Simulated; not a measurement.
# CuW$_{4}$O$_{12}$ (cell with a defect): what the fields show

```cif
data_structure
_symmetry_space_group_name_H-M 'P 1'
_symmetry_Int_Tables_number 1
_cell_length_a 6.6271
_cell_length_b 6.6271
_cell_length_c 6.6271
_cell_angle_alpha 109.471
_cell_angle_beta 109.471
_cell_angle_gamma 109.471
_cell_volume 224.05
loop_
_atom_site_label
_atom_site_type_symbol
_atom_site_fract_x
_atom_site_fract_y
_atom_site_fract_z
_atom_site_occupancy
W1 W 0.98759 0.49131 0.47050 1
W2 W 0.51898 0.01693 0.52748 1
W3 W 0.47967 0.50897 0.99605 1
W4 W 0.01108 0.98333 0.00187 1
O1 O 0.21370 0.75223 0.46527 1
O2 O 0.78519 0.24829 0.53280 1
O3 O 0.78503 0.75204 0.03673 1
O4 O 0.21351 0.24803 0.96126 1
O5 O 0.29510 0.49553 0.69829 1
O6 O 0.70377 0.90379 0.69873 1
O7 O 0.70324 0.50477 0.29934 1
O8 O 0.29535 0.09646 0.29970 1
O9 O 0.04438 0.75230 0.79004 1
O10 O 0.53820 0.24807 0.79193 1
O11 O 0.46049 0.75412 0.20796 1
O12 O 0.95434 0.24608 0.20607 1
Cu1 Cu 0.49951 0.50022 0.49922 1
```

The program warned that a starting moment wasn't kept; spin-polarised, but the moments vanished.

Level of theory: DFT PBE, scalar-relativistic, plane waves, PAW.

The density is the valence pseudo-density of a PAW calculation; it isn't the true density close to the nuclei.

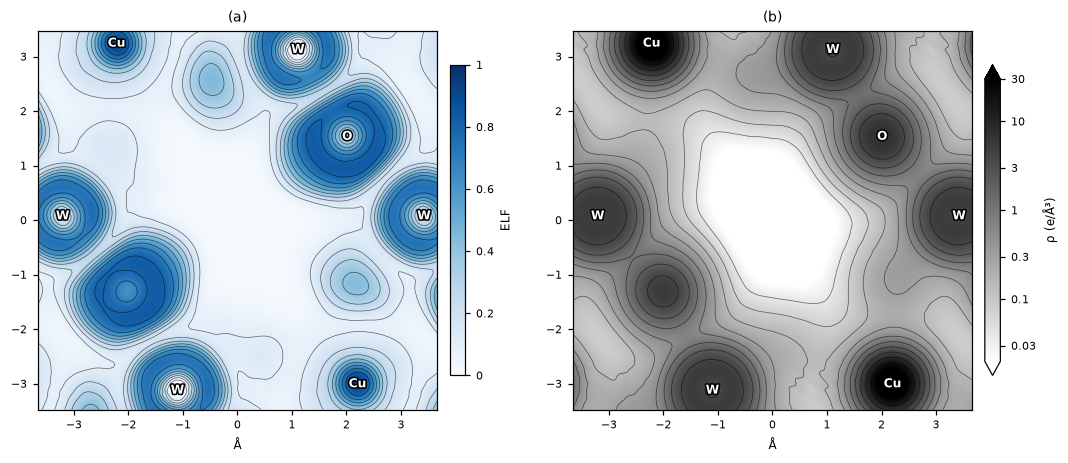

Figure 1. (a) ELF; (b) valence pseudo-density on the (011̄) plane of the calculation cell.

Question: Interpret the plot.

Answer:
- The section cuts through W, O and Cu sites.
- Atoms just off the plane (O, 0.3 Å away) can leave unmarked features too.
- W–O (1.83 Å): ρ is about 1.3 e/Å³ halfway; the ELF peaks at about 0.80 in the valence shell of O, 0.6 Å from its nucleus, and drops to about 0.25 between the two atoms.
- W–O (2.05 Å): the density is about 0.75 e/Å³ at the midpoint; the ELF peaks at about 0.85 in the valence shell of O, 0.6 Å from its nucleus, and drops to about 0.20 between the two atoms.
- Between the atoms the lowest density in this plane is 0.002 e/Å³.
- The features right at W and Cu lie inside the PAW spheres, where the map follows smoothed inner orbitals and isn't to be read closely.

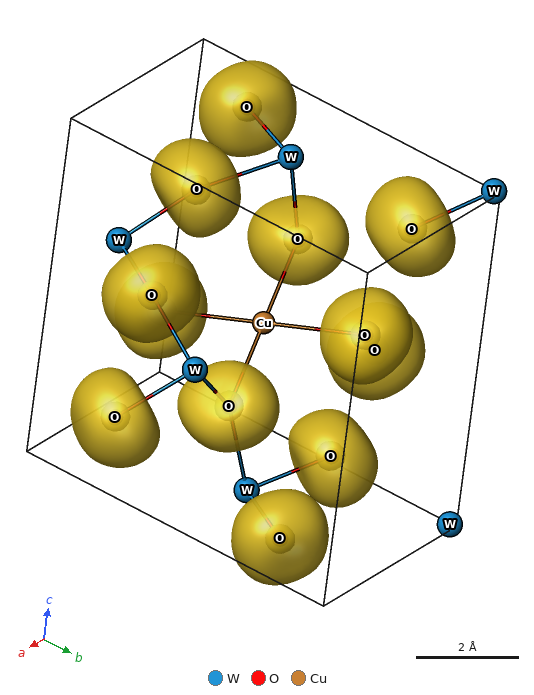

Figure 2. Isosurface of the ELF at 0.6 (yellow), seen slightly off an axis. Core shells and regions of very low density are left out. Sticks mark near contacts.

Question: Identify the bonds, lone pairs and shells in this picture.

Answer: The ELF exceeds this value in twelve regions wrapped around O (the valence shell of each), counted in one cell of 17 atoms. Regions shared between cells count once. Profiles from the grid: Cu–O (2.18 Å): the ELF peaks at about 0.85 in the valence shell of O, 0.6 Å from its nucleus, and is about 0.15 at the midpoint (no shared electron pair shows on this line).

Question: Metal or insulator at this level of theory?

Answer: It has no gap at the Fermi level at this level of theory.

Cost: a run of the PBE relaxation behind this (17 atoms in its input) needed 8.7 min on 4 threads of Intel Xeon Platinum 8259CL (Skylake/Cascade Lake), with a peak memory of 1.2 GiB. Launch command: `dft run input.yaml --threads 4 --pin off --max-ram 8192MiB --backend cpu --events-out ev --progress --plain --runs-dir out`. The host was shared, and the program was a development build.
